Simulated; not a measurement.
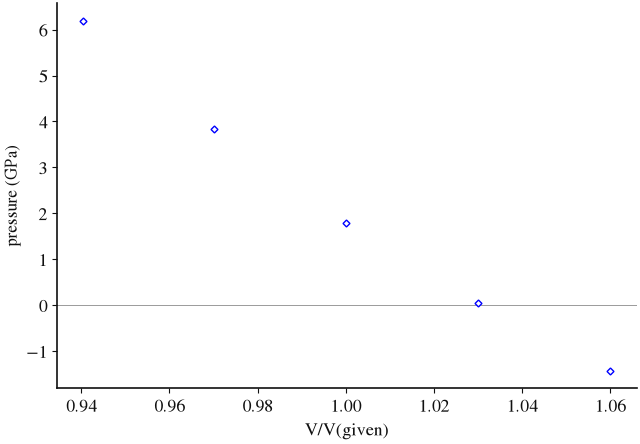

The figure shows the pressure against V/V(given) for LaTe, space group Fm-3m (No. 225).

Starting cell:
```xyz
2
Lattice="0.0000 3.2110 3.2110 3.2110 0.0000 3.2110 3.2110 3.2110 0.0000" Properties=species:S:1:pos:R:3 pbc="T T T"
La    0.0000    0.0000    0.0000
Te    3.2110    3.2110    3.2110
```

Computed with an electronic-structure code: periodic Kohn-Sham DFT of a crystal at fixed atoms, scaled to the stated factor times the given cell; pressure positive in compression. Level: PBE.

method frozen-core PAW; relativity scalar; k mesh 11×11×11; occupations Fermi–Dirac; smearing width 0.03 eV; wave cutoff 420 eV; PAW set soft_2.

V(given) is 33.11 Å³/atom.

### What does the pressure do across the range?

It falls from 6.193 GPa at V/V(given) 0.941 to −1.433 GPa at 1.060, and changes sign near 1.031.

### What does the calculation give for the volume at zero pressure from a fit of the pressures?

34.1 Å³/atom.

Caveats: no spin-orbit coupling on heavy atoms.

The computed values:

```csv
V/V(given),pressure (GPa)
0.941,6.193
0.970,3.832
1.000,1.787
1.030,0.047
1.060,-1.433
```

Timing: 5 timed runs behind this (inputs of 2 atoms) took 5.3 to 17 s of wall time each (median 5.5 s), on one thread (processor not recorded). The program was a development build.
